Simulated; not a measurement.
# Wannier-function calculation of Cu₃N

System: Cu₃N (Pm-3m, 4 atoms in the cell).
Method: DFT, PBE, plane waves, PAW, no spin polarisation.

The structure derives from an entry of the Crystallography Open Database. The geometry comes from this level: r2SCAN. It belongs to a series of runs on one base structure; here: one more shell. Figures and captions count atoms from 1; the log counts them from 0 in places.

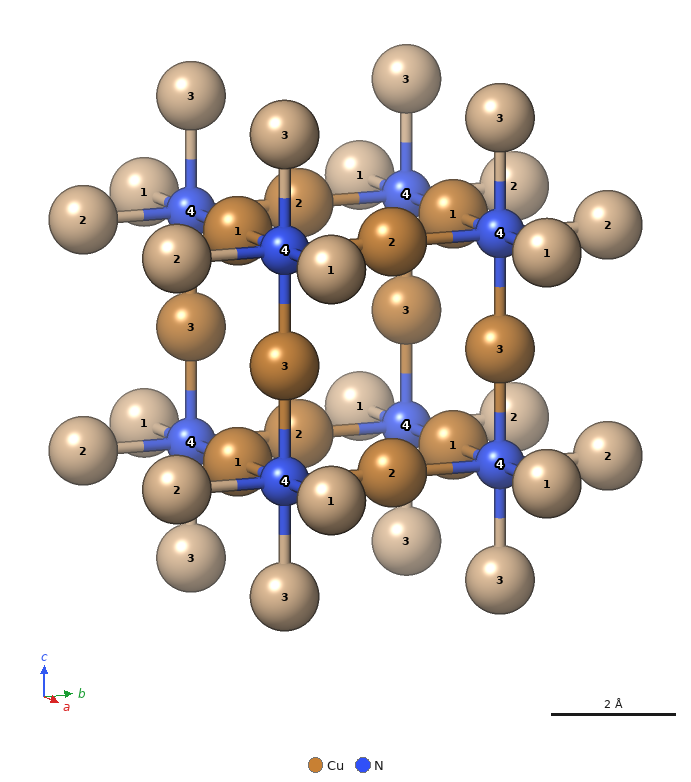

The structure as given in the input (ball-and-stick view of the cell of the calculation, seen slightly off an axis; neighbours outside the cell are drawn fainter; atoms are numbered from 1 in the order of the input). An atom can appear more than once, as a periodic image.

**Input**
```yaml
crystal:
  lattice:
    - [3.7893700625, 0.0, 0.0]
    - [0.0, 3.7893700625, 0.0]
    - [0.0, 0.0, 3.7893700625]
  atoms:
    - { symbol: Cu, position: [0.5, 0.0, 0.0] }
    - { symbol: Cu, position: [0.0, 0.5, 0.0] }
    - { symbol: Cu, position: [0.0, 0.0, 0.5] }
    - { symbol: "N", position: [0.0, 0.0, 0.0] }
kpoints:
  mp_grid: { grid: [6, 6, 6] }
  band_path:
    path:
      - [[0.0, 0.0, 0.0], [1.895448506692e-51, 0.5, -2.964764896782e-35], [0.5, 0.5, -1.69415136959e-35], [0.0, 0.0, 0.0], [0.5, 0.5, 0.5], [1.895448506692e-51, 0.5, -2.964764896782e-35]]
      - [[0.5, 0.5, 0.5], [0.5, 0.5, -1.69415136959e-35]]
    npoints: 10
hamiltonian:
  xc: pbe
scf:
  occupations: { method: fermi_dirac, width: 0.02 }
  n_extra_bands: 6
output:
  forces: false
  stress: false
  eigenvalues: true
  wannier:
    kmesh: [4, 4, 4]
    projections: [{ species: "N", l: p, shell: 2 }, { species: "N", l: s, shell: 2 }]
    minimise: true
    write_hr: true
    conv_tol: 1.0e-08
    max_iter: 1000
  write_density: true
  write_potential: true
  elf: true
  volumetric_format: npy
```

**File wannier.win**
```
! dft wannier90 interface
! projections by site (counted from 0) and shell: 3 2P, 3 2S
! states of the run's bands (counted from 1): 13-13, combinations of 14-31
! their least projectability: 0.6119
num_bands = 4
num_wann  = 4
num_iter  = 2000
conv_tol = 1e-8
conv_window = 5
guiding_centres = true
write_hr = true

begin unit_cell_cart
Ang
             3.7893700625                      0.0                      0.0
                      0.0             3.7893700625                      0.0
                      0.0                      0.0             3.7893700625
end unit_cell_cart

begin atoms_frac
Cu                       0.5                      0.0                      0.0
Cu                       0.0                      0.5                      0.0
Cu                       0.0                      0.0                      0.5
N                        0.0                      0.0                      0.0
end atoms_frac

mp_grid = 4 4 4
```

Launched with:
```bash
dft run input.yaml --threads 4 --pin off --max-ram 3686MiB --backend cpu --events-out ev --progress --plain --runs-dir out
```

**Log**
```
scf.n_extra_bands = 6 over 31 filled bands (N_el = 62.0): the run solves 37 bands
Engine: dft, aarch64-unknown-linux-gnu
Pseudopotentials: kind: paw
Pseudopotential: Cu, paw, valence charge 19, recommended cutoff 420 eV (normal), Cu.paw
Pseudopotential: N, paw, valence charge 5, recommended cutoff 420 eV (normal), N.paw
Functional definition: PBE
  parameter kappa = 0.804
  parameter beta = 0.06672455060314922
  exchange = pbe_x(kappa = kappa, mu = beta*pi^2/3)
  correlation = pbe_c(beta = beta)
Crystal: 4 atoms, lattice volume = 54.413 Å³
Basis set: ecut = 420 eV, 1045 PW (Γ)
Bands: 37, of which v1, the nominal top of the filled ones, is band 31 counted from 1 (30 counted from 0)
Symmetry: 48 space group operations
Space group: Pm-3m (ITA 221), of the structure as read, at distance tolerance 3.8e-5 Å
k-points: 20 of 216
Non-local potential: Cu, projectors of the file, l = 0: 3, l = 1: 2, l = 2: 3, l = 3: 1
Non-local potential: N, projectors of the file, l = 0: 2, l = 1: 2, l = 2: 1
PAW form: soft (Blöchl's): semilocal exchange-correlation on the pseudo side does not see the compensation charge
PAW one-centre angular grid: Cu, 590 points (default); XC on 64 Gauss nodes
PAW one-centre angular grid: N, 110 points (default); XC on 64 Gauss nodes
Initial density: superposition of atomic densities (neutral atoms: chi_scale 0, normalization atom), corrected by the library's trained network
Initial wavefunctions: pseudopotential atomic-orbital guess
Functional: x = pbe(κ = 0.804, μ = 0.2195149727645171), c = pbe(β = 0.06672455060314922)
SCF iter   1: F=—  HF=-20258.306238 eV  |F-HF|=—  |Δ(HF+E_count)|=         —  Δρ=4.36e-3  dr2=5.95e-3  ethr=1.77e-3  ⟨swp⟩=5.5  Hψ=2524  notcnv=0
preconditioner: auto → Resta (q_TF=auto, 2.788 Å⁻¹)  ε∞=12.5  [insulator: Δε(μ)=0.140 eV  Ē_g=9.167 eV  σ=0.020 eV  W_gap=0.94  n_scr=18 (ndim 8)  ℏωp=31.0 eV  f_vac=0.117  D(μ)=0.08/eV (n_scr^D=0)  ε∞_Penn≈12.5]
SCF iter   2: F=—  HF=-20258.306315 eV  |F-HF|=—  |Δ(HF+E_count)|=   7.69e-5  Δρ=2.35e-3  dr2=1.14e-3  ethr=9.60e-6  ⟨swp⟩=2.0  Hψ=1383  notcnv=0  defer=29
SCF iter   3: F=—  HF=-20258.305900 eV  |F-HF|=—  |Δ(HF+E_count)|=   4.15e-4  Δρ=1.20e-3  dr2=4.98e-4  ethr=1.83e-6  ⟨swp⟩=2.0  Hψ=1335  notcnv=0  defer=29
SCF iter   4: F=—  HF=-20258.305910 eV  |F-HF|=—  |Δ(HF+E_count)|=   1.01e-5  Δρ=3.85e-4  dr2=4.64e-5  ethr=8.03e-7  ⟨swp⟩=2.1  Hψ=872  notcnv=0  defer=29
SCF iter   5: F=—  HF=-20258.305941 eV  |F-HF|=—  |Δ(HF+E_count)|=   3.04e-5  Δρ=1.92e-4  dr2=1.12e-5  ethr=7.48e-8  ⟨swp⟩=2.0  Hψ=1054  notcnv=0  defer=29
SCF iter   6: F=—  HF=-20258.305950 eV  |F-HF|=—  |Δ(HF+E_count)|=   9.45e-6  Δρ=4.05e-5  dr2=1.20e-6  ethr=1.81e-8  ⟨swp⟩=2.1  Hψ=1041  notcnv=0  defer=29
SCF iter   7: F=—  HF=-20258.305952 eV  |F-HF|=—  |Δ(HF+E_count)|=   1.47e-6  Δρ=2.54e-5  dr2=4.60e-7  ethr=1.93e-9  ⟨swp⟩=2.0  Hψ=960  notcnv=0  defer=29
SCF iter   8: F=-20258.305952 eV  HF=-20258.305952 eV  |F-HF|=8.85e-9  |Δ(HF+E_count)|=   4.28e-7  Δρ=4.58e-6  dr2=2.40e-8  ethr=1.61e-10  ⟨swp⟩=4.1  Hψ=2123  notcnv=0
SCF 1 converged in 8 iterations: F = -20258.305952 eV  dr2 = 2.40e-8
  greatest PAW one-centre occupation: 1.000 electrons in one spin orbital (limit 2), on the Cu atom at site 2 (counted from 0), in its partial waves of l = 0
NSCF: frozen V_eff on 62 k-points
NSCF: frozen V_eff on 13 k-points
the Wannier pass solved 13 of the 64 points of its mesh, and has the states at the others by symmetry: states obtained by the crystal's operations at points that were solved too leave a residual of 3.49e-13 eV (read by the count's bands and the next), within 4.17e-6 eV
SCF converged after 8 iterations
Free energy (F): -20258.305952 eV
Harris-Foulkes:  -20258.305952 eV  (|F-HF|=8.85e-9)
Internal energy: -20258.305727 eV  (E = F + TS)
E sigma→0 (E₀):  -20258.305839 eV
Entropy (-TS):   -0.000225 eV (-0.056 meV/atom)
Fermi energy:    11.584357 eV
--- Per-component energies (eV) ---
  E_band       = -1373.429816
  E_kinetic    = 1028.950328
  E_local      = -15357.745315  (includes V_loc(G=0)·N_el)
  E_nonlocal   = 1225.476368
  E_hartree    = 6767.958114
  E_xc         = -325.771534
  E_vxc        = -419.121920  (∫ρ·V_xc dr)
  E_paw        = -5122.868930  (= ΣΔE_a)
  E_vpaw       = -1386.895101  (= ΣTr[D̂ρ^β])
  E_aug_tail   = 0.000787  (compensation charges beyond the density's cutoff)
  E_ewald      = -8474.305545
  E_smearing   = -0.000225  (= −TS)
  E_closure    = 0.000000  (closes the sum)
  Σ components = -20258.305952   (vs F -20258.305952, Δ=0.00e0)
--- Band table (eV; the first three rows and the last of 20) ---
  k-point 0: bands = ["-101.1228", "-101.1155", "-101.1155", "-58.7075", "-58.7075", "-58.7075", "-58.4074", "-58.4074", "-58.4074", "-58.4035", "-58.4035", "-58.4035", "-5.5453", "6.1187", "6.5956", "6.5956", "6.5956", "7.5476", "7.5476", "7.5476", "7.9781", "7.9781", "8.9245", "8.9245", "9.1281", "9.1281", "9.1281", "9.6679", "9.6679", "9.6679", "9.7189", "12.5782", "16.8525", "16.8525", "18.1122", "18.1122", "18.1122"]
  k-point 1: bands = ["-101.1224", "-101.1160", "-101.1156", "-58.7073", "-58.7073", "-58.7071", "-58.4079", "-58.4072", "-58.4072", "-58.4039", "-58.4039", "-58.4036", "-5.4434", "5.5451", "6.3325", "6.3325", "6.4965", "7.5763", "7.8036", "7.8036", "7.9911", "8.0964", "8.9267", "9.0982", "9.1306", "9.1306", "9.2194", "9.6482", "9.6681", "9.7463", "9.7463", "12.8646", "15.7873", "17.0222", "18.2453", "18.2453", "19.4304"]
  k-point 2: bands = ["-101.1213", "-101.1171", "-101.1156", "-58.7069", "-58.7069", "-58.7064", "-58.4088", "-58.4068", "-58.4068", "-58.4047", "-58.4047", "-58.4037", "-5.2239", "4.3452", "5.9963", "5.9963", "7.0194", "7.6374", "7.9655", "8.0906", "8.0906", "8.3882", "8.9268", "9.0346", "9.1349", "9.1349", "9.1668", "9.4582", "9.6683", "9.9518", "9.9518", "13.1632", "14.9764", "17.5693", "18.5512", "18.5512", "20.3319"]
  k-point 19: bands = ["-101.1180", "-101.1180", "-101.1180", "-58.7470", "-58.6855", "-58.6855", "-58.4238", "-58.4238", "-58.4238", "-58.3890", "-58.3890", "-58.3890", "-4.1830", "3.5564", "3.5564", "3.5564", "7.8155", "8.4474", "8.4474", "8.4474", "8.4777", "8.4777", "8.4777", "9.3272", "9.3272", "9.6291", "9.6291", "9.6291", "11.5257", "11.5257", "11.5257", "12.2367", "12.2367", "12.2367", "17.6612", "19.6248", "19.6248"]
Wannier search: line search 1 of at most 1000: gauge-dependent spread (as the search counts it) 1.2998877 Å², largest recent change 1.0e-2 Å² and fall left 2.4e-6 Å² against conv_tol 1.0e-8 Å², 0 stops escaped
WARN: [file] 6 periodic images of 6 elements of H(R) lie 4.88e-4 to 1.95e-3 Å beyond their element's nearest image, near the 9.77e-4 Å window within which an element is shared among its images; whether they share it moves the interpolated H(k) by 5.9e-2 eV (Frobenius norm, root mean square over the Brillouin zone); at the model's own mesh points H(k) does not change
```

**File rho_z.tsv**
```
# z_ang	rho[e/angstrom^3]
# format = dft-planar-average/11
# lattice	3.789370063	0.000000000	0.000000000
# lattice	0.000000000	3.789370063	0.000000000
# lattice	0.000000000	0.000000000	3.789370063
# sites	4
# site	29	1.894685031	0.000000000	0.000000000
# site	29	0.000000000	1.894685031	0.000000000
# site	29	0.000000000	0.000000000	1.894685031
# site	7	0.000000000	0.000000000	0.000000000
0.000000	4.029716e0
0.140347	3.471339e0
0.280694	2.298865e0
0.421041	1.290593e0
0.561388	6.969130e-1
0.701735	3.999812e-1
0.842082	2.598867e-1
0.982429	1.999660e-1
1.122776	1.894600e-1
1.263123	2.432956e-1
1.403470	4.116554e-1
1.543817	7.732757e-1
1.684164	1.327801e0
1.824512	1.804520e0
1.964859	1.804520e0
2.105206	1.327801e0
2.245553	7.732757e-1
2.385900	4.116554e-1
2.526247	2.432956e-1
2.666594	1.894600e-1
2.806941	1.999660e-1
2.947288	2.598867e-1
3.087635	3.999812e-1
3.227982	6.969130e-1
3.368329	1.290593e0
3.508676	2.298865e0
3.649023	3.471339e0
```

**File v_z.tsv**
```
# z_ang	v_es[eV]	v_tot[eV]
# format = dft-planar-average/11
# xc	pbe
# density_cutoff_ev	1680
# datasets	Cu=:simpson_from_first_knot:soft	N=:simpson_from_first_knot:soft
# lattice	3.789370063	0.000000000	0.000000000
# lattice	0.000000000	3.789370063	0.000000000
# lattice	0.000000000	0.000000000	3.789370063
# sites	4
# site	29	1.894685031	0.000000000	0.000000000
# site	29	0.000000000	1.894685031	0.000000000
# site	29	0.000000000	0.000000000	1.894685031
# site	7	0.000000000	0.000000000	0.000000000
0.000000	-7.184367e0	-2.183586e1
0.140347	-6.329567e0	-2.075302e1
0.280694	-3.860496e0	-1.764829e1
0.421041	-1.254316e-1	-1.297357e1
0.561388	4.186859e0	-7.556174e0
0.701735	8.029545e0	-2.555679e0
0.842082	1.053542e1	9.561103e-1
0.982429	1.159766e1	2.729291e0
1.122776	1.150134e1	3.069173e0
1.263123	1.061475e1	2.266221e0
1.403470	9.350848e0	8.339024e-1
1.543817	8.157546e0	-5.868990e-1
1.684164	7.309466e0	-1.660635e0
1.824512	6.884400e0	-2.218674e0
1.964859	6.884400e0	-2.218674e0
2.105206	7.309466e0	-1.660635e0
2.245553	8.157546e0	-5.868990e-1
2.385900	9.350848e0	8.339024e-1
2.526247	1.061475e1	2.266221e0
2.666594	1.150134e1	3.069173e0
2.806941	1.159766e1	2.729291e0
2.947288	1.053542e1	9.561103e-1
3.087635	8.029545e0	-2.555679e0
3.227982	4.186859e0	-7.556174e0
3.368329	-1.254316e-1	-1.297357e1
3.508676	-3.860496e0	-1.764829e1
3.649023	-6.329567e0	-2.075302e1
```

**File wannier.spreads.toml**
```
omega_i_ang2 = 6.276511264409329
omega_d_ang2 = 0.0008289796019365032
omega_od_ang2 = 0.7269264887956985
omega_total_ang2 = 7.004266732806965
least_projectability = 0.611867429014659
b_vectors_match_mmn = true
n_iter = 52
converged = true
rejected_fitted_steps = 0

[[wannier]]
r = [-0.24680876343725017, 0.24714714402284793, 0.24677989722258534]
spread = 1.7227339024417347

[[wannier]]
r = [-0.07681034676161848, -0.4049891448842236, 0.07677686504489474]
spread = 1.7604798337976288

[[wannier]]
r = [0.4050812075497627, 0.07645157330010625, 0.07660234527271616]
spread = 1.76052018338005

[[wannier]]
r = [-0.07653623515719682, 0.07647390911810872, -0.4050859467229229]
spread = 1.7605328131875306

[[curvature_check]]
after_line_search = 7
omega_tilde_before_ang2 = 1.2998845115135762
krylov_steps = 32
lowest_ritz_value_ang2 = -1.5567306190745809
residual_ang2 = 1.0887902109637799e-10
settled = true
first_negative_step = 2
curvature_along_ang2 = -1.556730618937773
angle_rad = 1.1301602582590367
omega_tilde_after_ang2 = 0.7753658729493145
outcome = "escaped"

[[curvature_check]]
after_line_search = 52
omega_tilde_before_ang2 = 0.727755468397635
krylov_steps = 26
lowest_ritz_value_ang2 = 0.009683664494291967
residual_ang2 = 1.1704604798000777e-11
settled = true
outcome = "no-negative-curvature"
```

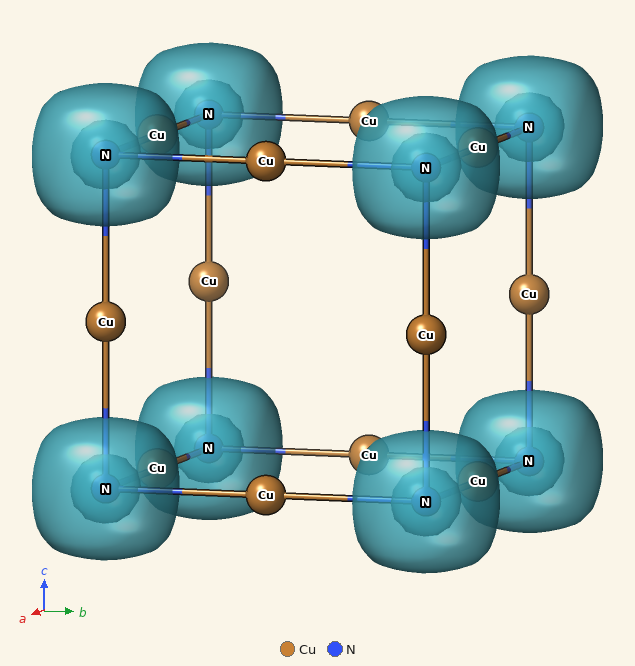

Isosurface of the electron localisation function at 0.6 (cyan), seen slightly off an axis. Only the valence region is drawn (cores and ρ < 0.01 e/Å³ removed). Sticks mark near contacts. The outline is the cell set on symmetry axes. Along the contacts the grid gives the following. Cu–N (1.89 Å): the ELF is about 0.30 at the midpoint. In a PAW calculation such maps are meaningful between the atoms, not at the nuclei.

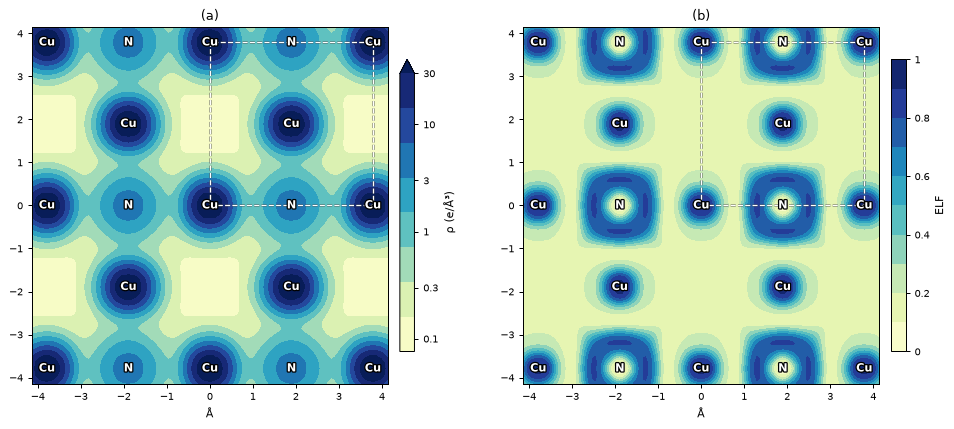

(a) valence pseudo-density; (b) electron localisation function on the (010) plane of the conventional cell. Atoms in the plane: Cu and N. Cu–N (1.89 Å): the density is about 0.81 e/Å³ at the midpoint; the ELF is about 0.30 at the midpoint. Away from the nuclei the density in this plane falls to 0.08 e/Å³ at its lowest. The strong features right at Cu lie inside the PAW spheres (semicore, d or f shells) and say nothing about bonding.

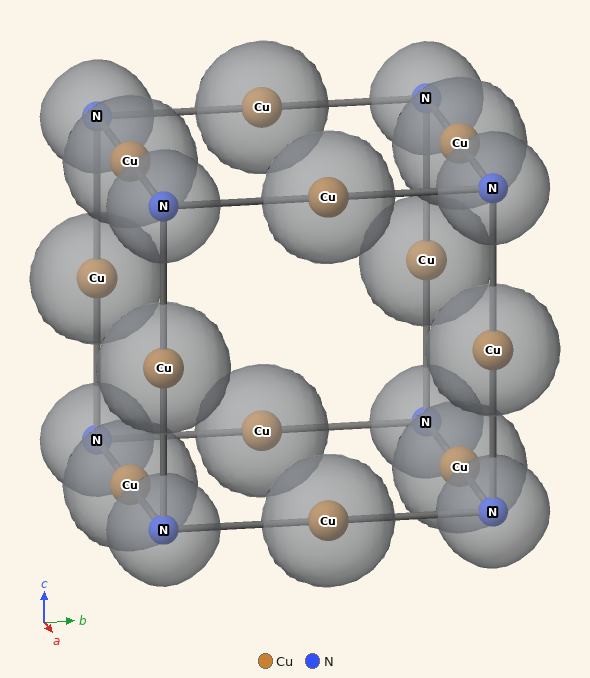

Isosurface of the valence electron density at 1.5 e/Å³ (grey), seen slightly off an axis. Sticks mark near contacts. The outline is the cell set on symmetry axes. At this value the density breaks into separate islands; it holds about 80 % of the electrons treated as valence (semicore included). It is pinched off along the Cu–N (1.89 Å) contacts. On the grid the lowest density along these lines, outside the cores, is 0.8 e/Å³ (Cu–N, 1.89 Å).

**Results in brief**

```json
{"quantity": "outcome", "value": "converged"}
{"quantity": "space group (tolerance 0.01 Å)", "value": "Pm-3m (221)"}
{"quantity": "electrons treated", "value": "62"}
{"quantity": "free energy", "value": "−20258.3060 eV"}
{"quantity": "total spread of the Wannier functions", "value": "7.004 Å²"}
{"quantity": "Fermi energy", "value": "11.584 eV"}
{"quantity": "band gap", "value": "0.12 eV"}
{"quantity": "hardware", "value": "4 threads of Arm Neoverse V2, 24 GiB of memory available, shared host"}
{"quantity": "wall time", "value": "2.2 s (CPU time 8 s)"}
{"quantity": "peak memory", "value": "0.34 GiB"}
```

Settings chosen away from the usual ones: one more shell.
